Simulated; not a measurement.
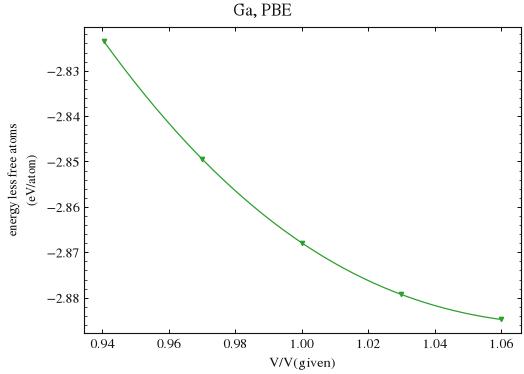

The figure shows the energy less free atoms against V/V(given) for Ga, space group I4/mmm (No. 139).

Structure:
```
CELL_PARAMETERS angstrom
-1.40400 1.40400 2.22900
1.40400 -1.40400 2.22900
1.40400 1.40400 -2.22900
ATOMIC_POSITIONS crystal
Ga 0.00000 0.00000 0.00000
```

Computed with an electronic-structure code: periodic Kohn-Sham DFT of a crystal at fixed atoms, scaled to the stated factor times the given cell; pressure positive in compression, energy less spherical unpolarised free atoms. Level: PBE.

| setting | value |
| --- | --- |
| method | all-electron LAPW |
| relativity | scalar |
| k mesh | 16×16×16 |
| occupations | Fermi–Dirac |
| smearing width | 0.03 eV |
| basis error target | 1 (meV/atom) |
| nucleus | Gaussian |

V(given) is 17.58 Å³/atom.

From this curve and the settings, what does the calculation give for the pressure at the same points?

The pressure falls from 9.346 GPa at V/V(given) 0.941 to 0.836 GPa at 1.060.

| V/V(given) | pressure (GPa) |
| --- | --- |
| 0.941 | 9.346 |
| 0.970 | 6.767 |
| 1.000 | 4.498 |
| 1.030 | 2.524 |
| 1.060 | 0.836 |

Note: the volumes run don't bracket the minimum of the energy, so any equilibrium value is extrapolated; shape and atomic fractions are frozen while scaling, which makes layered, chain and framework solids too stiff.

Time and hardware: 5 timed runs behind this needed 15 to 18 s of wall time each (median 16 s), on one thread of AMD EPYC 7B13 (Zen 3). Launch command: `dft run input.yaml --threads 1 --pin off --max-ram 2048MiB --backend cpu --events-out ev --progress --plain --runs-dir out`. The hosts were shared, so the times are rough. The program was a development build.
